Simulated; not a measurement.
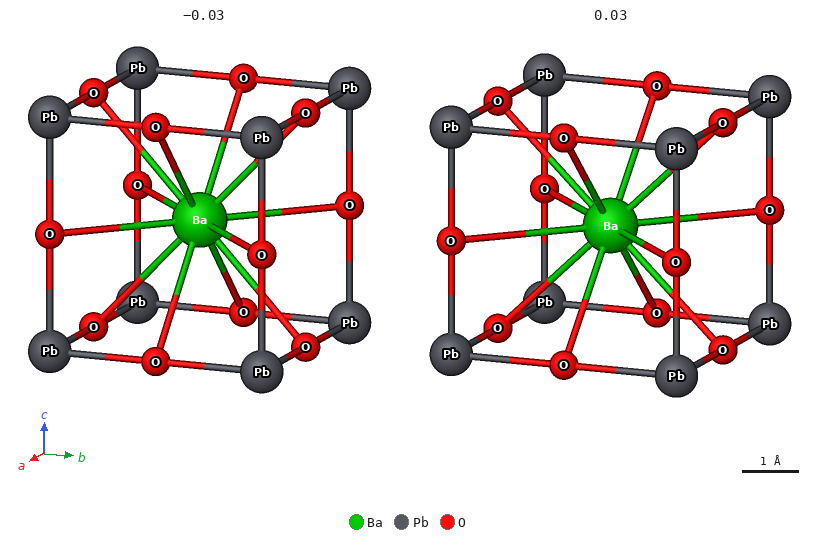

Solid BaPbO3 (set up in Pm-3m), under biaxial strain in the a–b plane (c relaxed, atoms fixed by symmetry), with energies (extrapolated to zero smearing) counted from the relaxed crystal, which is the row at zero. The picture shows the first and the last member. The picture is a ball-and-stick view of the cell of the calculation, seen slightly off an axis.

Computed with an electronic-structure code: DFT PBEsol, scalar-relativistic, plane waves, PAW. (plane-wave cutoff 420 eV; k-point mesh 8 × 8 × 8; occupations gaussian; smearing width 0.1 eV; no spin polarisation; force threshold 0.008 eV/Å)

| strain | energy (meV/atom) | a (Å) | c (Å) |
| --- | --- | --- | --- |
| −0.03 | 25.06 | 4.154 | 4.357 |
| −0.02 | ? | ? | ? |
| −0.01 | 2.52 | 4.239 | 4.305 |
| 0.0 | 0.00 | 4.282 | 4.282 |
| 0.01 | 2.50 | 4.325 | 4.261 |
| 0.02 | 9.59 | 4.368 | 4.243 |
| 0.03 | 20.82 | 4.411 | 4.227 |

> Estimate the missing row from the others, and compare with the calculation.

A parabola through three neighbouring rows (−0.03, −0.01, 0.0) gives, with Lagrange weights, (0.3333)(25.06) + (1.0000)(2.52) + (−0.3333)(0.00) = 10.87 meV/atom. The calculation gives 10.70 meV/atom (a = 4.196 Å, c = 4.330 Å). The estimate is 0.17 meV/atom too high. From the first member to the last: Ba–O 2.937 → 3.119 Å, O–Pb 2.077 → 2.205 Å, O–Pb 2.178 → 2.114 Å.

The whole series:

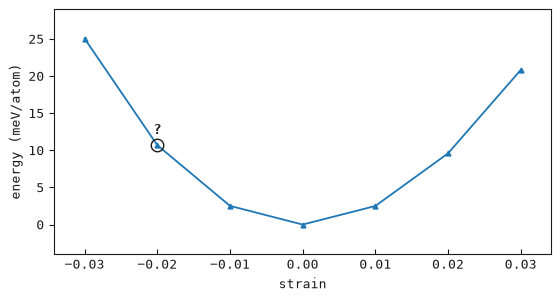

Wall times with 5 atoms in the input, where recorded: PBEsol single point, 4 s; PBEsol cell relaxation (6 runs), 27 to 55 s each. They ran on one thread of Arm Neoverse V2. Launch command: `dft run input.yaml --threads 1 --pin off --max-ram 2560MiB --backend cpu --events-out ev --progress --plain --runs-dir out`. Each time covers all that its run computed. The hosts were shared, and the program was a development build.
